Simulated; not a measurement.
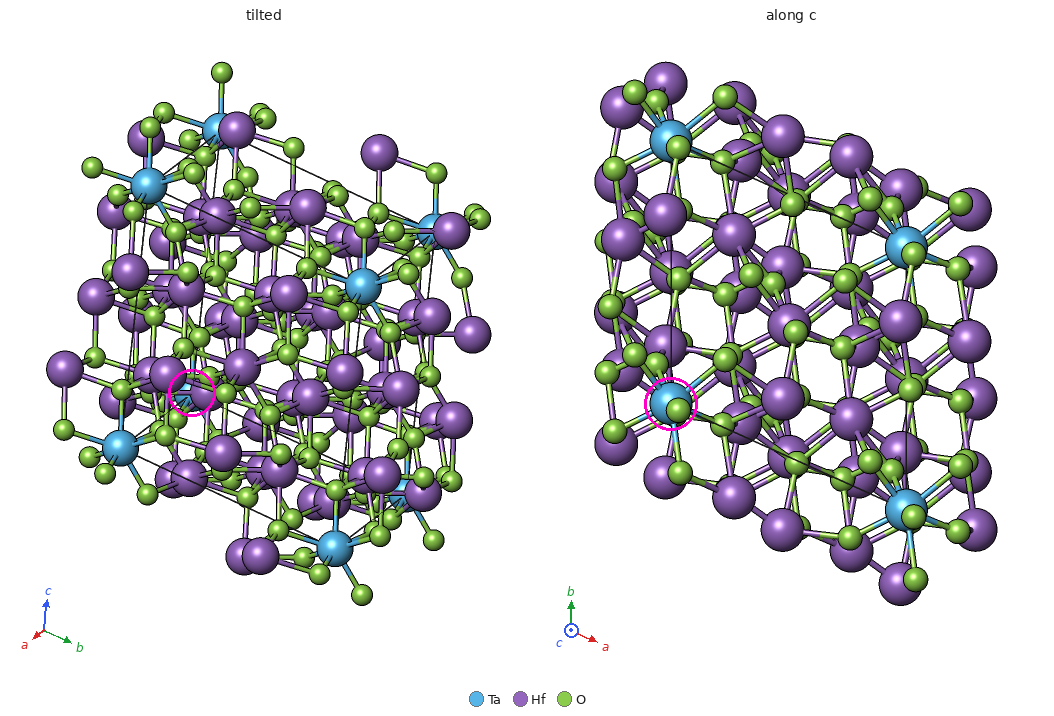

View slightly off an axis and along the c axis, drawn as a ball-and-stick model. Atoms at the boundary of the cell (the run's own, in a reduced setting) (the box) are drawn once for each face, edge or corner they touch. Neighbours across the faces are drawn wherever a bond reaches them.

Cell: a = 8.50 Å, b = 8.50 Å, c = 9.48 Å, α = 108.21°, β = 110.82°, γ = 104.79°.

Bond cut-offs: Hf–O up to 2.68 Å, O–Ta up to 3.07 Å (cut-off distances).

The composition is Hf$_{15}$TaO$_{32}$.

Describe the coordination of Hf.

Each Hf has seven O at about 2.0 to 2.3 Å. Some metal-metal contacts may not be counted.

What is the topology of the bonding, in broad terms?

The bonds build a three-dimensional framework.

Its origin is a structure as deposited in the Crystallography Open Database, repeated into a supercell with a point defect put in. The atoms were relaxed in a fixed cell with DFT, PBE, plane-wave PAW, scalar-relativistic, frozen cores.

At this level of theory the cell isn't at rest (compressed, at 5 GPa), so its distances can differ from those at equilibrium, the more so the softer the solid.

Timing: the run behind this (48 atoms in its input) took 7.2 min of wall time on 4 threads of Intel Xeon 6975P-C (Granite Rapids), with a peak memory of 6.5 GiB. Command: `dft run input.yaml --threads 4 --pin off --max-ram 8192MiB --backend cpu --events-out ev --progress --plain --runs-dir out`. The host was shared with other jobs. The program was a development build.
